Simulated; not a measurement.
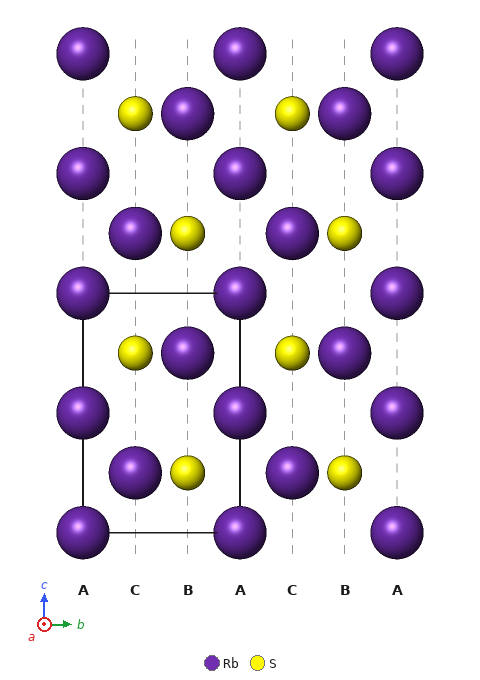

Projection along an edge of the hexagonal mesh, stacking direction c upwards. The dashed lines mark the three columns A (0, 0), B (1/3, 2/3) and C (2/3, 1/3). The sequence starts with the first layer at or above the cell's origin.

Rb2S. Coordinates: coordinates from a relaxation at fixed volume with the program, DFT r2SCAN, scalar-relativistic, plane waves, PAW.

Question: Read off the stacking sequence over one period.

Answer: Rb(A) – S(B)+Rb(C) – Rb(A) – Rb(B)+S(C) (four layers in 7.27 Å).

Cost: the r2SCAN fixed-volume relaxation behind this (6 atoms in its input) needed 62 s of wall time on one thread of Intel Xeon Platinum 8488C (Sapphire Rapids). The host was shared, and the program was a development build.
